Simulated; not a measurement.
LaB₂Pt₂C

Input file:

```
crystal:
  lattice:
    - [-1.9494, 1.9494, 5.393902]
    - [1.9494, -1.9494, 5.393902]
    - [1.9494, 1.9494, -5.393902]
  atoms:
    - { symbol: Pt, position: [0.233216, 0.744818, 0.480949] }
    - { symbol: Pt, position: [0.739734, 0.241094, 0.477904] }
    - { symbol: La, position: [0.010922, 0.0015, 0.017435] }
    - { symbol: C, position: [0.496754, 0.490143, -0.014225] }
    - { symbol: B, position: [0.643592, 0.628949, 0.000641] }
    - { symbol: B, position: [0.358462, 0.371731, 0.000981] }
hamiltonian:
  xc: pbe
  pseudopotentials: { kind: paw }
kpoints:
  mp_grid: { grid: [10, 10, 10] }
scf:
  occupations: { method: fermi_dirac, width: 0.05 }
output:
  forces: true
  stress: true
  eigenvalues: true
  write_density: true
  write_potential: true
  elf: true
  volumetric_format: npy
```

Command:

```sh
dft run input.yaml --threads 2 --pin off --max-ram 5120MiB --backend cpu --events-out ev --progress --plain --runs-dir out
```

Below, planes, directions and counts refer to the conventional cell (a = 3.90 Å, b = 3.90 Å, c = 6.06 Å, α = 108.77°, β = 108.77°, γ = 90.00°).

Space group P1; a structure from a database of computed crystals, not necessarily the ambient phase; changed on purpose from its base cell (atoms moved at random by about 0.05 A); not relaxed (largest force 0.8 eV/Å).

Computed with Kohn-Sham DFT of a periodic cell, PBE, built-in PAW.

**What will maps of the valence pseudo-density and electron localisation function show?**

B–C (1.46 Å): ρ at the midpoint is about 1.6 e/Å³; the ELF peaks at about 0.90 between the atoms.
La–B (3.05 Å): ρ is about 0.17 e/Å³ halfway; the ELF peaks at about 0.55 in the valence shell of B, 0.8 Å from its nucleus, and drops to about 0.10 between the two atoms; no localised pair shows between them.

**Does the calculation make it a metal, or give it a gap?**

It has no gap at the Fermi level at this level of theory.

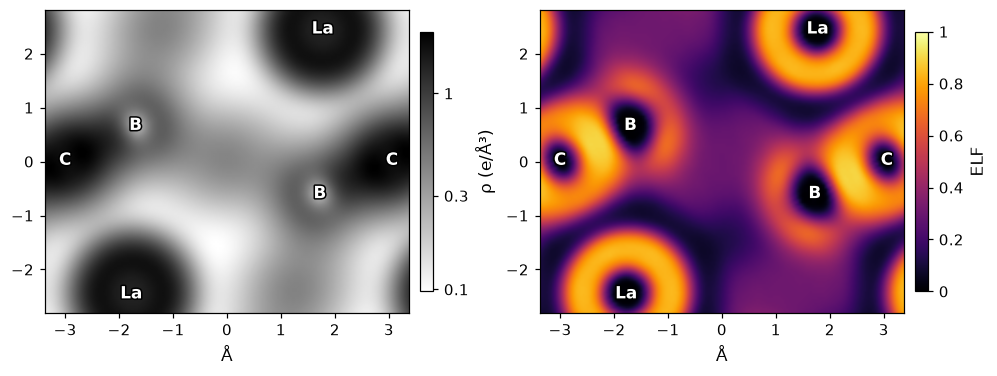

Computed valence pseudo-density and electron localisation function on the (11̄0) plane of the conventional cell, in this order. 

Core electrons are frozen (PAW), and the valence fields are smoothed inside the atomic spheres.

Time and hardware: the PBE single point behind this (6 atoms in its input) took 2 min of wall time on 2 threads of Arm Neoverse V1, with a peak memory of 1.2 GiB. The host was shared, so the time is rough. The program was a development build.
